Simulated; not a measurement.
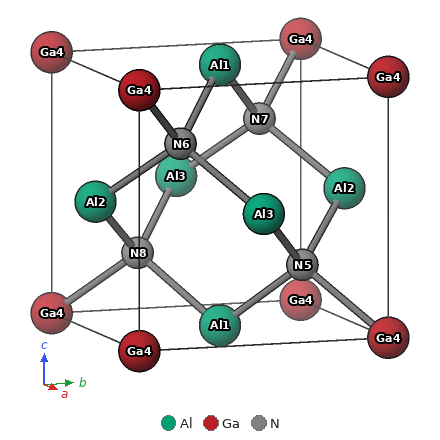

The system is Al3GaN4 (P-43m, No. 215; 8 atoms in the cell); the picture shows the reference structure. The energy is mapped over volume and the cell's shape. First axis: volume per atom. Second axis: c/a of the conventional cell. Nothing is relaxed (fractional coordinates fixed). The scan uses a 7 × 7 grid. Points are written as (first, second). Energies: meV/atom, counted from the lowest grid point. The calculation used DFT PBEsol, scalar-relativistic, plane waves, PAW. Settings: cutoff 520 eV, k-mesh 6×6×6, gaussian smearing 0.05 eV, no spin polarisation.

Its coordinates:

```
CELL_PARAMETERS angstrom
4.40712 0.00000 0.00000
0.00000 4.40712 0.00000
0.00000 0.00000 4.40712
ATOMIC_POSITIONS crystal
Al 0.50000 0.50000 0.00000
Al 0.50000 0.00000 0.50000
Al 0.00000 0.50000 0.50000
Ga 0.00000 0.00000 0.00000
N 0.74471 0.74471 0.25529
N 0.74471 0.25529 0.74471
N 0.25529 0.74471 0.74471
N 0.25529 0.25529 0.25529
```

The input of one point:

```yaml
crystal:
  lattice:
    - [4.4071184415, 0.0, 0.0]
    - [0.0, 4.4071184415, 0.0]
    - [0.0, 0.0, 4.4071184415]
  atoms:
    - { symbol: Al, position: [0.5, 0.5, 0.0] }
    - { symbol: Al, position: [0.5, 0.0, 0.5] }
    - { symbol: Al, position: [0.0, 0.5, 0.5] }
    - { symbol: Ga, position: [0.0, 0.0, 0.0] }
    - { symbol: "N", position: [0.7447140287, 0.7447140287, 0.2552859713] }
    - { symbol: "N", position: [0.7447140287, 0.2552859713, 0.7447140287] }
    - { symbol: "N", position: [0.2552859713, 0.7447140287, 0.7447140287] }
    - { symbol: "N", position: [0.2552859713, 0.2552859713, 0.2552859713] }
basis:
  ecutwfc: 520.0
kpoints:
  mp_grid: { grid: [6, 6, 6] }
hamiltonian:
  xc: pbesol
scf:
  occupations: { method: gaussian, width: 0.05 }
output:
  forces: true
  stress: true
  eigenvalues: true
```

Range: volume per atom from 8.99 to 12.41 Å³; c/a of the conventional cell from 0.834 to 1.200.

> What landscape does the calculation give?

The lowest grid point is at (10.70 Å³, 1.000). No other kind of well shows on this grid. The highest grid point, (8.99 Å³, 1.200), lies 329 meV/atom above the lowest. Round the minimum the two coordinates are nearly uncoupled. The gap on the k-mesh is 3.3 eV at the lowest point and runs from 1.6 to 3.4 eV over the map.

```tsv
c/a of the conventional cell ↓, volume per atom →	8.99	9.56	10.13	10.70	11.27	11.84	12.41
1.200	329	206	146	133	157	208	280
1.129	264	135	70	53	73	122	193
1.062	233	100	31	12	30	77	145
1.000	225	91	21	0	17	63	131
0.941	230	97	29	9	27	74	143
0.886	241	113	49	33	54	104	175
0.834	254	134	77	67	93	147	221
```

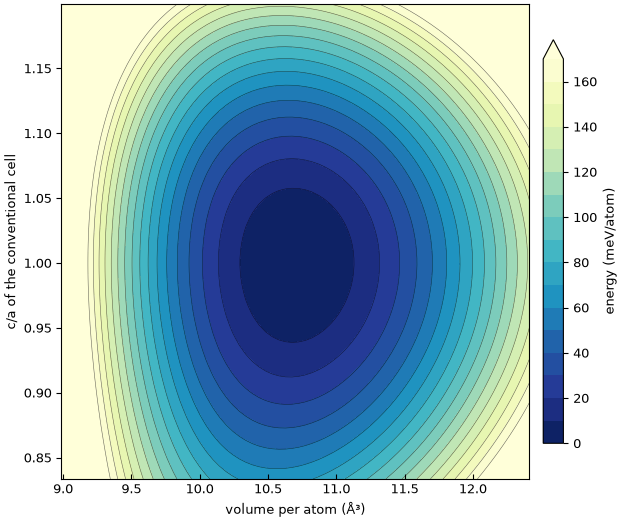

Drawn: filled contours, one colour for all values above the top of the scale. Between grid points the surface is interpolated.

The whole map (49 points run) took 9.4 min on 2 threads of Arm Neoverse N1 (shared host).
